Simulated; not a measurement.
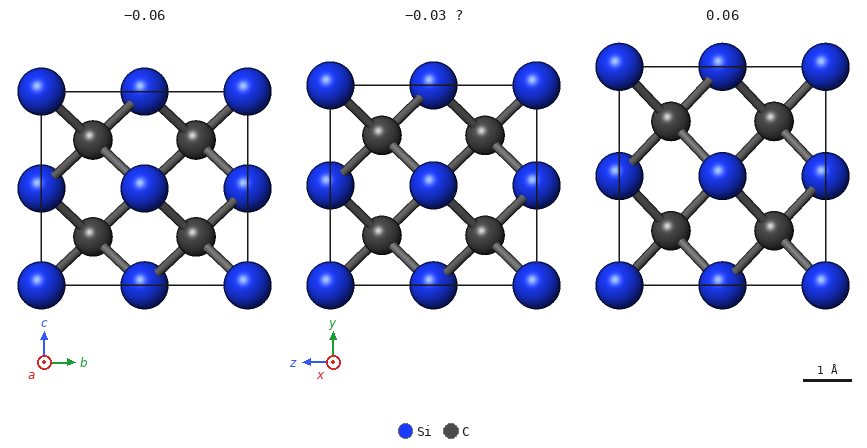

Energy scan for solid SiC (F-43m), in which the cell is strained along y alone, with the atoms kept at their fractional coordinates. x, y and z are the Cartesian axes of the input. A ball-and-stick model of the conventional cell (4 times the calculation's cell), seen along the a axis. Lengths and directions refer to the drawn axes.

All numbers below come from DFT PBE, scalar-relativistic, plane waves, PAW. (plane-wave cutoff 420 eV; k-point mesh 12 × 12 × 12; occupations gaussian; smearing width 0.05 eV; no spin polarisation). Energies (free energies at the smearing named) are counted from the cell as listed in its source, which wasn't relaxed.

| strain | ΔE (meV/atom) |
| --- | --- |
| −0.0600 | 66.0 |
| −0.0450 | 40.5 |
| −0.0300 | ? |
| −0.0150 | 7.6 |
| 0.0000 | 0.0 |
| 0.0150 | −1.8 |
| 0.0300 | 2.2 |
| 0.0450 | 11.7 |
| 0.0525 | 18.5 |
| 0.0600 | 26.7 |

Q: Fill in the missing row.

A: A straight line between the two neighbours gives 24.1 meV/atom. A cubic through the four nearest rows (−0.0600, −0.0450, −0.0150, 0.0000) gives, with Lagrange weights, (−0.1667)(66.0) + (0.6667)(40.5) + (0.6667)(7.6) + (−0.1667)(0.0) = 21.1 meV/atom. The calculation gives 21.1 meV/atom, so the cubic is right to the digits shown and the straight line 3.0 meV/atom too high, as the curve bends upwards here.

The whole profile:

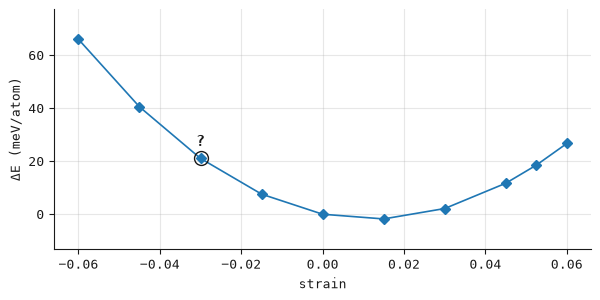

Run times: 10 of the runs behind this (PBE single point; inputs of 2 atoms) took 2.1 to 4.3 s of wall time each (median 3.1 s), on one thread of Arm Neoverse V1. Launch command: `dft run input.yaml --threads 1 --pin off --max-ram 2560MiB --backend cpu --events-out ev --progress --plain --runs-dir out`. The hosts were shared with other jobs. The program was a development build.
